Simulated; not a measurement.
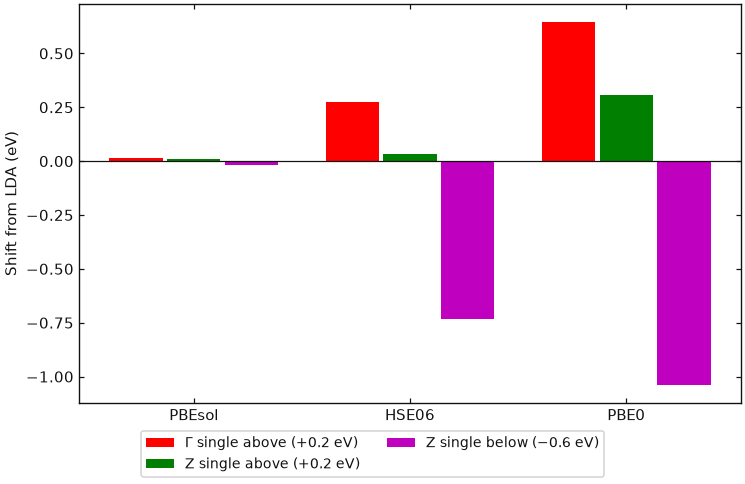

Levels near the Fermi level of NbRu, space group P4/mmm (No. 123), 2 atoms in the cell (a = 3.000 Å, c = 3.380 Å (tetragonal axes)), a metal, by four methods on one cell, as shifts from LDA. Each level is counted from the Fermi level of its run and named by k point, degeneracy (spin aside) and side; the legend gives its LDA energy.

Q: Which method departs most from LDA, and how?

A: PBE0: it moves Γ single above by +0.65 eV, Z single above by +0.31 eV and Z single below by −1.04 eV. Exact exchange pushes filled levels down from the Fermi level and so widens the occupied bands.

```csv
method,Γ single above (eV),Z single above (eV),Z single below (eV)
LDA,0.23,0.16,−0.62
PBEsol,0.25,0.17,−0.64
HSE06,0.51,0.19,−1.36
PBE0,0.88,0.47,−1.66
```

Settings. LDA: built-in PAW, 7×7×6 k mesh, 420 eV cutoff, Fermi-Dirac smearing of 0.05 eV. PBEsol: built-in PAW, 9×9×8 k mesh, 420 eV cutoff, Fermi-Dirac smearing of 0.05 eV. HSE06: built-in PAW, 6×6×6 k mesh, 420 eV cutoff, Fermi-Dirac smearing of 0.05 eV. PBE0: built-in PAW, 6×6×6 k mesh, 420 eV cutoff, Fermi-Dirac smearing of 0.05 eV. No run carries moments or holds spin-orbit coupling.

The PAW data sets were made with another functional. HSE06 and PBE0: the k mesh is thin for exact exchange. LDA: the k mesh is thin for a metal, so its Fermi level is uncertain. PBE0: unscreened exact exchange wrongly thins out the states at the Fermi level of a metal. The meshes or smearings differ, which moves the Fermi levels.

Wall times with 2 atoms in the input: LDA band structure, 1.6 s on 2 threads; PBEsol band structure, 2.6 s on 2 threads; HSE06 single point, 15 s on one NVIDIA H100 GPU, with 2 threads; PBE0 single point, 28 s on one NVIDIA H100 GPU, with 2 threads. They ran on 2 threads of various AMD EPYC, Arm Neoverse and Intel Xeon processors, plus one NVIDIA H100 GPU for 2 of the runs. This isn't a like-for-like benchmark. The hosts were shared, so the times are rough. The program was a development build.
